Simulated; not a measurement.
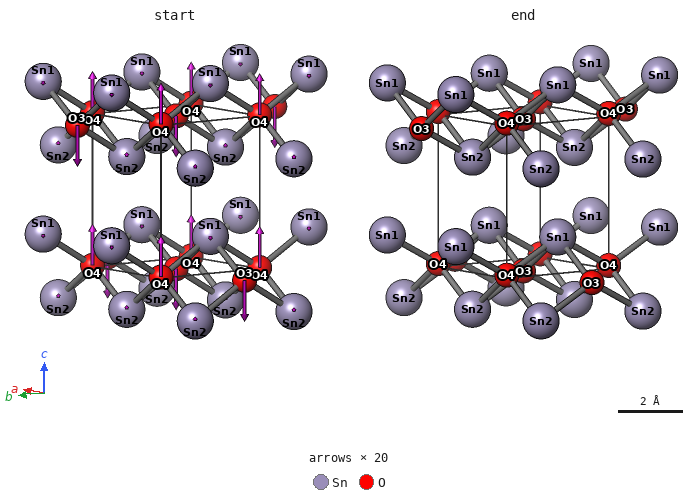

The structure of crystalline SnO (set up in Pmmn) before (left) and after (right) a relaxation, at one scale. The purple arrows give the displacements (the part carried along by the change of the cell is left out), 20 times their true length.

A ball-and-stick model of the cell of the calculation, seen from a free direction.

Case: uniaxial strain along a of -6.0 %; b, c and atoms relaxed.

Theory: DFT PBEsol, scalar-relativistic, plane waves, PAW.

Input file:
```yaml
crystal:
  lattice:
    - [3.5769763436, 0.0, 0.0]
    - [0.0, 3.8623733922, 0.0]
    - [0.0, 0.0, 4.8247330624]
  atoms:
    - { symbol: Sn, position: [0.0, 0.5, 0.2424816] }
    - { symbol: Sn, position: [0.5, 0.0, 0.7575184] }
    - { symbol: O, position: [0.5, 0.5, -0.0072473125] }
    - { symbol: O, position: [0.0, 0.0, 0.0072473125] }
basis:
  ecutwfc: 420
kpoints:
  mp_grid: { grid: [14, 14, 12] }
hamiltonian:
  xc: pbesol
scf:
  occupations: { method: gaussian, width: 0.1 }
output:
  forces: true
  stress: true
  eigenvalues: true
relax:
  adjacent_minimum: "off"
  f_tol: 0.008
  max_steps: 40
  cell: { stress_tol: 0.015, fix: [a, angles] }
```

Run as
```bash
dft run input.yaml --threads 1 --pin off --max-ram 2560MiB --backend cpu --events-out ev --progress --plain --runs-dir out
```

Summarise the run.

Answer. The run was cut off at its time limit before it had confirmed the relaxation, so the last structure need not be the relaxed one. The largest moves relative to the cell, 0.066 Å, are those of O3 and O4. O3 goes along −c. By element the largest moves are O 0.066 Å, Sn 0.007 Å. The volume changes by +2.8 %, with a unchanged at 3.577 Å, b 3.862 → 3.989 Å (+3.3 %), c 4.825 → 4.802 Å (−0.5 %). Among the contacts that change: Sn1–O3 2.156 → 2.187 Å, Sn1–O4 2.240 → 2.257 Å. Among the angles between lasting bonds that change: O4–Sn1–O4 119.1° → 124.2°, Sn1–O4–Sn1 119.1° → 124.2°, O3–Sn1–O3 112.1° → 109.7°. The space group stays Pmmn (No. 59). Over 2 geometry steps the energy falls by 34.9 meV per cell of the calculation. Largest force component: 0.32 eV/Å at the start, 0.018 eV/Å at the end. Pressure: 3.97 GPa at the start and 0.54 GPa at the end.

Run time: the PBEsol cell relaxation behind this (4 atoms in its input) was stopped at its time limit after 3.7 min of wall time on one thread of Intel Xeon Platinum 8259CL (Skylake/Cascade Lake), with a peak memory of 0.85 GiB. The host was shared, so the time is rough. The program was a development build.
